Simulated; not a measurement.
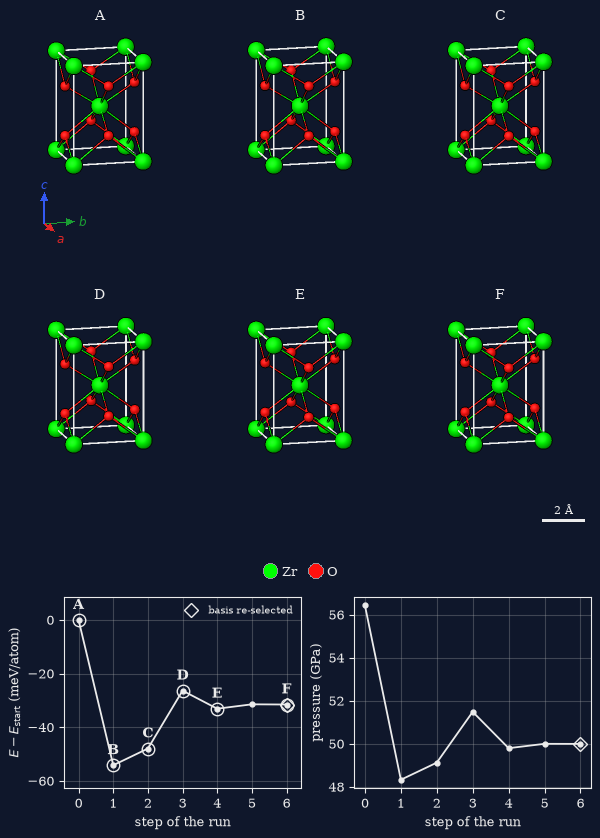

Frames of a relaxation of crystalline ZrO₂ (set up in P4_2/nmc), marked on the history of the run. A ball-and-stick model of the cell of the calculation, seen slightly off an axis.

Case: relaxed at 50 GPa.

Computed with an electronic-structure code, DFT r2SCAN, scalar-relativistic, plane waves, PAW. Settings: plane-wave cutoff 500 eV; k-point mesh 8 × 8 × 6; occupations gaussian; smearing width 0.02 eV; target pressure 50 GPa; no spin polarisation; cell and atoms relaxed; force threshold 0.008 eV/Å; at most 50 steps.

> Describe the path.

The energy falls by 31.5 meV per atom in 5 accepted moves (6 points after the start). With the target pressure of 50 GPa, the enthalpy E + pV changes by −8.9 meV per atom. The largest force component goes from 0.28 to 0.0015 eV/Å. Pressure: 56.43 GPa at the start and 50.00 GPa at the end. At 1 point the geometry stayed and the basis and grid were re-selected for the new cell (energy shift of 0.1 meV per atom at most each time). The largest moves relative to the cell, 0.13 Å, are those of O atoms. Zr stays in place. Cell: a = b 3.413 → 3.430 Å (+0.5 %), c 4.859 → 4.850 Å (−0.2 %). Volume +0.8 %. Among the contacts that change: O–Zr 2.018 → 2.097 Å, O–Zr 2.178 → 2.104 Å, Zr–Zr 3.413 → 3.430 Å. Bond angles that change, for instance: Zr–O–Zr 103.2° → 109.2°, Zr–O–Zr 115.5° → 109.7°. The space group, which depends on the tolerance, stays P4_2/nmc (No. 137). Energy changes below include the shifts from bases selected anew. From step 0 to 1: volume +1.7 %, energy −54.1 meV per atom. From step 1 to 2: volume −0.2 %, energy +6.2 meV per atom. From step 2 to 3: O atoms move most (0.04 Å), volume −0.8 %, energy +21.6 meV per atom. From step 3 to 4: O atoms move most (0.06 Å), volume +0.2 %, energy −6.7 meV per atom. From step 4 to 6: energy +1.6 meV per atom.

```json
{"step": "0", "E − E(0), meV/atom": "0.00", "largest force component, eV/Å": "0.2767", "pressure, GPa": "56.43", "volume, Å³/atom": "9.436", "note": ""}
{"step": "1", "E − E(0), meV/atom": "-54.15", "largest force component, eV/Å": "0.1817", "pressure, GPa": "48.33", "volume, Å³/atom": "9.599", "note": ""}
{"step": "2", "E − E(0), meV/atom": "-47.92", "largest force component, eV/Å": "0.1596", "pressure, GPa": "49.13", "volume, Å³/atom": "9.575", "note": ""}
{"step": "3", "E − E(0), meV/atom": "-26.34", "largest force component, eV/Å": "0.0674", "pressure, GPa": "51.49", "volume, Å³/atom": "9.496", "note": ""}
{"step": "4", "E − E(0), meV/atom": "-33.07", "largest force component, eV/Å": "0.0053", "pressure, GPa": "49.80", "volume, Å³/atom": "9.514", "note": ""}
{"step": "5", "E − E(0), meV/atom": "-31.44", "largest force component, eV/Å": "0.0018", "pressure, GPa": "50.00", "volume, Å³/atom": "9.509", "note": ""}
{"step": "6", "E − E(0), meV/atom": "-31.51", "largest force component, eV/Å": "0.0015", "pressure, GPa": "50.00", "volume, Å³/atom": "9.509", "note": "same geometry, new basis"}
```

Time and hardware: the run behind this (6 atoms in its input) took 1.8 min (wall time) on one thread of Arm Neoverse V1, with a peak memory of 0.51 GiB. Launch command: `dft run input.yaml --threads 1 --pin off --max-ram 2560MiB --backend cpu --events-out ev --progress --plain --runs-dir out`. The host was shared, so the time is rough. The program was a development build.
